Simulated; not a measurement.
Here is a crystal structure:

```cif
data_structure
_symmetry_space_group_name_H-M 'F m -3 m'
_symmetry_Int_Tables_number 225
_cell_length_a 4.6808
_cell_length_b 4.6808
_cell_length_c 4.6808
_cell_angle_alpha 90.000
_cell_angle_beta 90.000
_cell_angle_gamma 90.000
_cell_volume 102.56
loop_
_atom_site_label
_atom_site_type_symbol
_atom_site_symmetry_multiplicity
_atom_site_Wyckoff_symbol
_atom_site_fract_x
_atom_site_fract_y
_atom_site_fract_z
_atom_site_occupancy
Hf1 Hf 4 b 0.50000 0.00000 0.00000 1
C1 C 4 a 0.00000 0.00000 0.00000 1
```

> Before looking at a picture, describe the arrangement of atoms.

Its composition is HfC. It belongs to space group Fm-3m (No. 225) and has a face-centred cubic lattice. Among the common structure types it is rock salt (NaCl type). Counting shared atoms by their share gives 4 Hf, 4 C, or 8 atoms. Hf is coordinated by six C in an octahedral arrangement at 2.34 Å. Each C atom is coordinated by six Hf in an octahedral arrangement at 2.34 Å. Some metal-metal contacts may not be counted. The bonds build a three-dimensional framework.

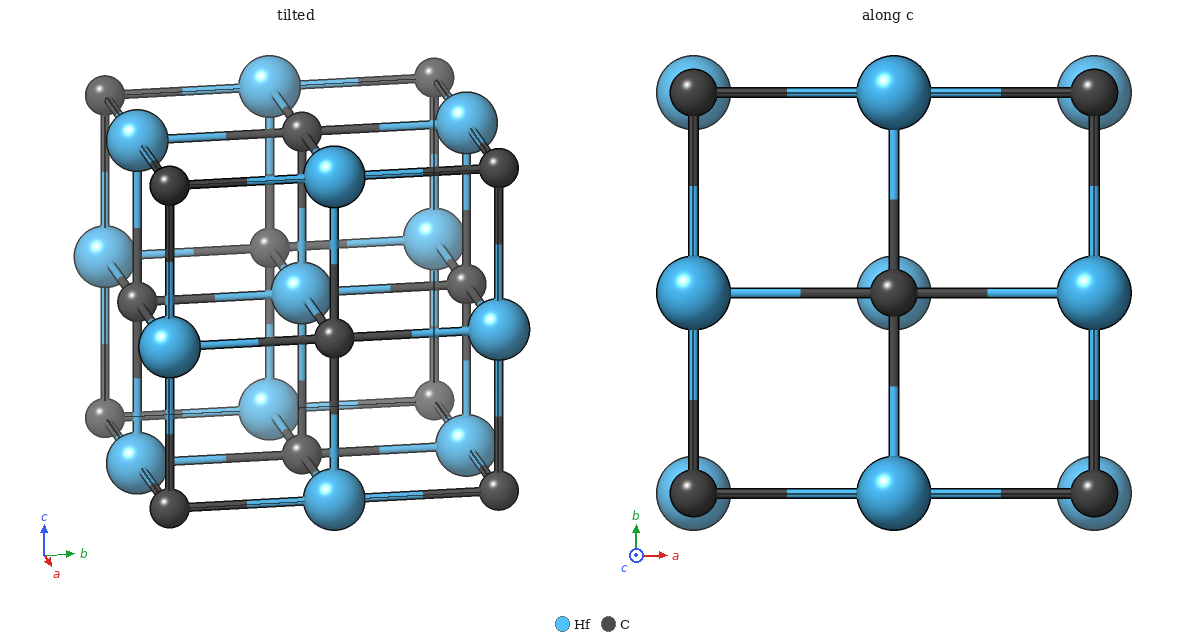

View slightly off an axis and along the c axis, drawn as a ball-and-stick model. The frame is the conventional unit cell; atoms at its boundary are shown with their periodic copies.

Provenance: a structure as deposited in the Crystallography Open Database. The cell was then strained or its atoms displaced on purpose. A calculation with the program used it as input.

At this level of theory the cell isn't at rest (stretched, at -11 GPa), so its distances can differ from those at equilibrium, the more so the softer the solid.

Time and hardware: a run of the calculation behind this (2 atoms in its input) took 4.3 s of wall time on one thread of Arm Neoverse V2, with a peak memory of 0.4 GiB. The command was `dft run input.yaml --threads 1 --pin off --max-ram 3072MiB --backend cpu --events-out ev --progress --plain --runs-dir out`. The host was shared, so the time is rough. The program was a development build.
